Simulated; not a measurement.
# ZrO₂: what the fields show

```cif
data_structure
_symmetry_space_group_name_H-M 'P 1'
_symmetry_Int_Tables_number 1
_cell_length_a 5.0894
_cell_length_b 5.0894
_cell_length_c 5.1149
_cell_angle_alpha 90.000
_cell_angle_beta 90.000
_cell_angle_gamma 90.000
_cell_volume 132.49
loop_
_atom_site_label
_atom_site_type_symbol
_atom_site_fract_x
_atom_site_fract_y
_atom_site_fract_z
_atom_site_occupancy
Zr1 Zr 0.00000 0.00000 0.00000 1
Zr2 Zr 0.50000 0.50000 0.00000 1
Zr3 Zr 0.50000 0.00000 0.50000 1
Zr4 Zr 0.00000 0.50000 0.50000 1
O1 O 0.25000 0.25000 0.25000 1
O2 O 0.75000 0.75000 0.25000 1
O3 O 0.75000 0.25000 0.75000 1
O4 O 0.25000 0.75000 0.75000 1
O5 O 0.75000 0.25000 0.25000 1
O6 O 0.25000 0.75000 0.25000 1
O7 O 0.25000 0.25000 0.75000 1
O8 O 0.75000 0.75000 0.75000 1
```

Space group I4/mmm; changed on purpose from its base cell (strain +0.0050 x Voigt [0, 0, 1, 0, 0, 0], atoms carried along).

Method: DFT r2SCAN, scalar-relativistic, plane waves, PAW.

Core electrons are frozen (PAW), and the valence fields are smoothed inside the atomic spheres.

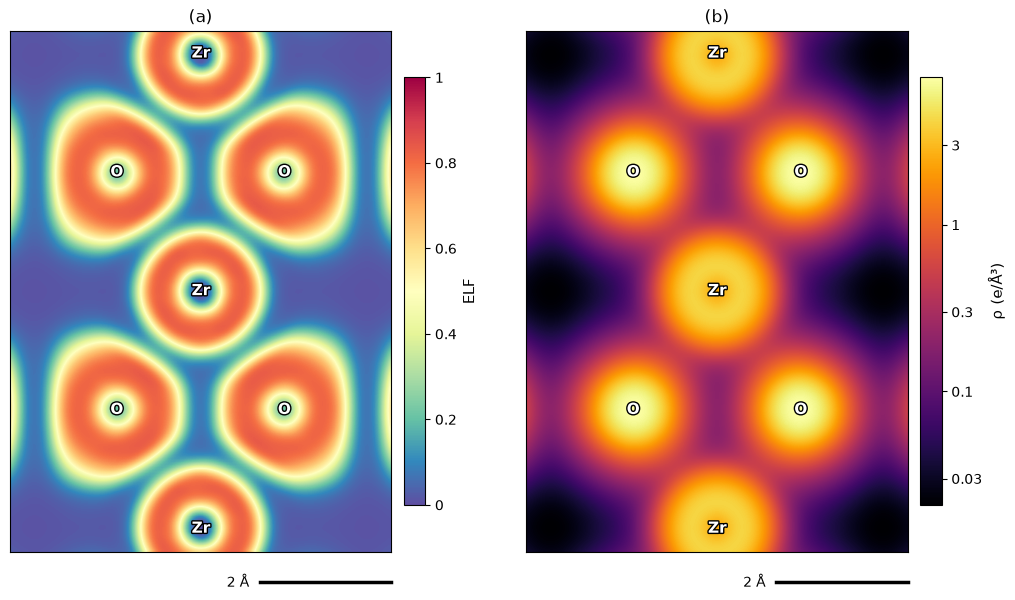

Figure 1. (a) electron localisation function; (b) valence charge density (pseudo) on the (101) plane of the standardised cell.

What does the map show?

Answer. The plane passes through Zr and O nuclei. Zr–O (2.21 Å): ρ at the midpoint is about 0.52 e/Å³; the ELF peaks at about 0.85 in the valence shell of O, 0.6 Å from its nucleus, and drops to about 0.15 between the two atoms (no localised pair shows between them). Between the atoms the lowest density in this plane is 0.02 e/Å³. The features right at Zr lie inside the PAW spheres, where the map follows smoothed inner orbitals and isn't to be read closely.

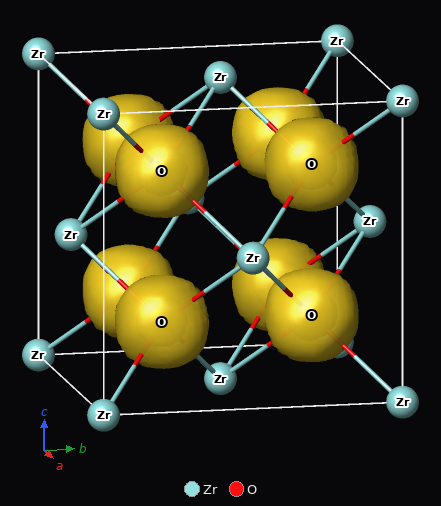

Figure 2. Isosurface of the ELF at 0.75 (yellow), seen slightly off an axis. Only the valence region is drawn (cores and ρ < 0.01 e/Å³ removed). Sticks mark near contacts.

Identify the bonds, lone pairs and shells in this picture.

Answer. The ELF exceeds this value in eight regions wrapped around O (the valence shell of each), counted in one cell of 12 atoms. Regions shared between cells count once.

Metal or insulator at this level of theory?

Answer. It is gapped, with a Kohn–Sham gap of 3.8 eV at the computed k-points, an upper bound to the gap of this method.

The r2SCAN single point behind this (3 atoms in its input) took 12 s on one thread of Intel Xeon at 2.5 GHz (Skylake/Cascade Lake), with a peak memory of 0.43 GiB. Launch command: `dft run input.yaml --threads 1 --pin off --max-ram 2560MiB --backend cpu --events-out ev --progress --plain --runs-dir out`. The host was shared with other jobs. The program was a development build.
